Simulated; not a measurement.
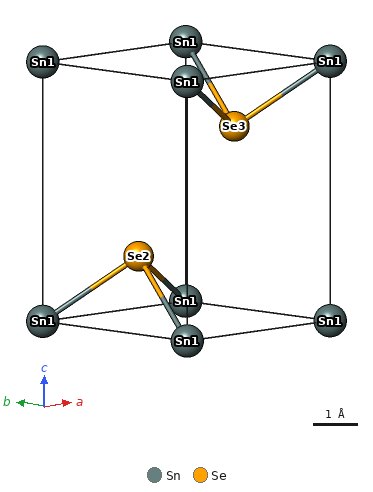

**Figure 1.** The structure as given in the input (ball-and-stick view of the cell of the calculation, seen at an oblique angle; atoms are numbered from 1 in the order of the input). An atom can appear more than once, as a periodic image.

## SnSe2: a failed or faulty run and its cure

System: SnSe2 (3 atoms in the cell).
Method of run A: DFT, PBE, dispersion d3bj, plane waves, PAW, no spin polarisation.

The structure derives from an entry of the Crystallography Open Database. The run did not end well. Text and figures count atoms from 1; the logs count them from 0 in places.

### The input, run A
```yaml
crystal:
  lattice:
    - [3.8109987816, 0.0, 0.0]
    - [-1.9054993908, 3.3004217586, 0.0]
    - [0.0, 0.0, 6.137]
  atoms:
    - { symbol: Sn, position: [0.0, 0.0, 0.0] }
    - { symbol: Se, position: [0.3333333333, 0.6666666667, 0.25] }
    - { symbol: Se, position: [0.6666666667, 0.3333333333, 0.75] }
basis:
  ecutwfc: 420
kpoints:
  mp_grid: { grid: [12, 12, 6] }
hamiltonian:
  xc: pbe
  dispersion: d3bj
scf:
  occupations: { method: gaussian, width: 0.05 }
  max_iter: 3
output:
  forces: true
  eigenvalues: true
  stress: true
```

Launched with:
```bash
dft run input.yaml --threads 2 --pin off --max-ram 5120MiB --backend cpu --events-out ev --progress --plain --runs-dir out
```

Hardware: 2 threads of Intel Xeon @ 2.50GHz (Skylake/Cascade Lake), 192 GiB of memory available, shared host.

### Output, shortened to warnings, some set-up lines, iterations and results (run A)
```
Error: did not converge after 3 iterations: dr2 = 3.52e-5 (threshold 1.00e-7), under the density mixer `msr1`, which `scf.mixing.algorithm: auto` chose by the deck's other keys (type `scf.mixing.algorithm: msr1` to keep it); raise `scf.max_iter`, which need not help a stalled SCF, or adjust the mixing (`scf.mixing`) or, under a smearing, its width (`scf.occupations.width`, in either direction: …
Basis set: ecut = 420 eV, 1485 PW (Γ), exchange–correlation on 54×54×90 points (8 copies of the dense FFT grid, shifted against one another)
Symmetry: 12 space group operations
k-points: 100 of 864
Initial density: superposition of atomic densities (neutral atoms: chi_scale 0, normalization atom), corrected by the library's trained network
[...]
SCF iter   1: F=—  HF=-16964.367390 eV  |F-HF|=—  |Δ(HF+E_count)|=         —  Δρ=1.45e-3  dr2=2.46e-3  ethr=1.77e-3  ⟨swp⟩=4.1  Hψ=27425  notcnv=0
SCF iter   2: F=—  HF=-16964.367167 eV  |F-HF|=—  |Δ(HF+E_count)|=   2.23e-4  Δρ=7.55e-4  dr2=2.15e-4  ethr=5.34e-6  ⟨swp⟩=3.5  Hψ=14321  notcnv=0
SCF iter   3: F=—  HF=-16964.367310 eV  |F-HF|=—  |Δ(HF+E_count)|=   1.44e-4  Δρ=3.01e-4  dr2=3.52e-5  ethr=4.67e-7  ⟨swp⟩=2.3  Hψ=13176  notcnv=0
Error: did not converge after 3 iterations: dr2 = 3.52e-5 (threshold 1.00e-7), under the density mixer `msr1`, which `scf.mixing.algorithm: auto` chose by the deck's other keys (type `scf.mixing.algorithm: msr1` to keep it); raise `scf.max_iter`, which need not help a stalled SCF, or adjust the …
```

Question: What went wrong, and how is the input to be mended?

Answer: This input holds a deliberate fault: too few SCF iterations. The cap is below what the field needs. The run did not converge: “did not converge after 3 iterations: dr2 = 3.52e-5 (threshold 1.00e-7), under the density mixer `msr1`, which `scf.mixing.algorithm: auto` chose by the deck's other keys (type `scf.mixing.algorithm: msr1` to keep it) …” Its last values aren't those of a finished run. Likely cause: The residual was still falling when the limit of 3 iterations cut the run off.

A run of the same system that converges differs from this input as follows (lines with − go, lines with + come):
```diff
-  max_iter: 3
```

### Output, shortened to warnings, some set-up lines, iterations and results (run B)
```
Basis set: ecut = 420 eV, 1485 PW (Γ), exchange–correlation on 54×54×90 points (8 copies of the dense FFT grid, shifted against one another)
Symmetry: 12 space group operations
k-points: 100 of 864
Initial density: superposition of atomic densities (neutral atoms: chi_scale 0, normalization atom), corrected by the library's trained network
[...]
SCF iter   1: F=—  HF=-16964.368422 eV  |F-HF|=—  |Δ(HF+E_count)|=         —  Δρ=1.52e-3  dr2=2.55e-3  ethr=1.77e-3  ⟨swp⟩=6.5  Hψ=12445  notcnv=0
SCF iter   2: F=—  HF=-16964.367214 eV  |F-HF|=—  |Δ(HF+E_count)|=   1.21e-3  Δρ=7.08e-4  dr2=2.33e-4  ethr=5.55e-6  ⟨swp⟩=2.3  Hψ=5633  notcnv=0  defer=8
SCF iter   3: F=—  HF=-16964.367309 eV  |F-HF|=—  |Δ(HF+E_count)|=   9.53e-5  Δρ=3.35e-4  dr2=4.42e-5  ethr=5.07e-7  ⟨swp⟩=2.0  Hψ=5000  notcnv=0
SCF iter   4: F=—  HF=-16964.367343 eV  |F-HF|=—  |Δ(HF+E_count)|=   3.37e-5  Δρ=9.78e-5  dr2=4.39e-6  ethr=9.62e-8  ⟨swp⟩=2.0  Hψ=3500  notcnv=0
SCF iter   5: F=—  HF=-16964.367348 eV  |F-HF|=—  |Δ(HF+E_count)|=   4.88e-6  Δρ=1.75e-5  dr2=2.37e-7  ethr=9.53e-9  ⟨swp⟩=2.0  Hψ=3500  notcnv=0
SCF iter   6: F=-16964.367348 eV  HF=-16964.367348 eV  |F-HF|=2.21e-8  |Δ(HF+E_count)|=   2.82e-7  Δρ=5.68e-6  dr2=3.18e-8  ethr=2.17e-10  ⟨swp⟩=5.5  Hψ=11614  notcnv=0
SCF 1 converged in 6 iterations: F = -16964.367348 eV  dr2 = 3.18e-8
SCF converged after 6 iterations
Free energy (F): -16964.367348 eV
Harris-Foulkes:  -16964.367348 eV  (|F-HF|=2.21e-8)
Internal energy: -16964.367348 eV  (E = F + TS)
E sigma→0 (E₀):  -16964.367348 eV
Fermi energy:    8.502679 eV
--- Per-component energies (eV) ---
  E_band       = -857.742769
  E_kinetic    = 426.537736
  E_local      = -6087.077398  (includes V_loc(G=0)·N_el)
  E_nonlocal   = -1222.475121
  E_hartree    = 3121.183255
  E_xc         = -590.463052
  E_vxc        = -292.195149  (∫ρ·V_xc dr)
  E_paw        = -7963.827365  (= ΣΔE_a)
  E_vpaw       = 75.104555  (= ΣTr[D̂ρ^β])
  E_aug_tail   = -0.001224  (compensation charges beyond the density's cutoff)
  E_ewald      = -4647.161101
  E_disp       = -1.083079  (pairwise vdW)
  E_smearing   = -0.000000  (= −TS)
  E_closure    = -0.000000  (closes the sum)
  Σ components = -16964.367348   (vs F -16964.367348, Δ=0.00e0)
--- Forces (eV/Å), atoms counted from 1 ---
  atom   1  Sn    -0.00000000     0.00000000     0.00000000
  atom   2  Se    -0.00000000     0.00000000     0.73266981
  atom   3  Se     0.00000000    -0.00000000    -0.73266981
  max |Σ_I F_I| component: 2.26e-29 eV/Å
--- Stress (GPa, compression-positive) ---
        2.507983       0.000000       0.000000
        0.000000       2.507983       0.000000
        0.000000       0.000000       3.845009
  P = ⅓ Tr σ = 2.9537 GPa (29.537 kbar)
```

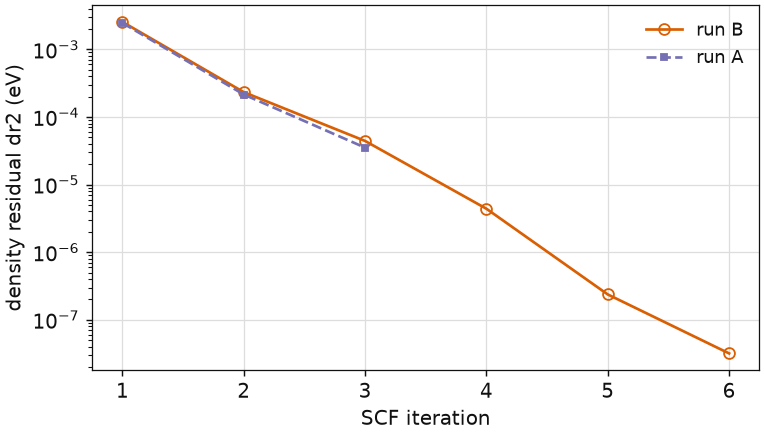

**Figure 2.** Convergence of the two runs: density residual dr2 against the SCF iteration. Run B takes 6 iterations in all, and run A stops after 3.

### The two runs side by side

| quantity | run A | run B |
| --- | --- | --- |
| outcome | not converged | converged |
| free energy per atom (eV) | – | −5654.7891 |
| gap on the mesh (eV) | – | 0.71 |
| pressure (GPa) | – | 2.95 |
| volume per atom (Å³) | – | 25.73 |
| largest force (eV/Å) | – | 0.733 |
| SCF iterations | – | 6 |
| irreducible k-points | – | 100 |
| plane waves at Γ | – | 1485 |
| wall time (shared host) | 5.5 s | 9.3 s |
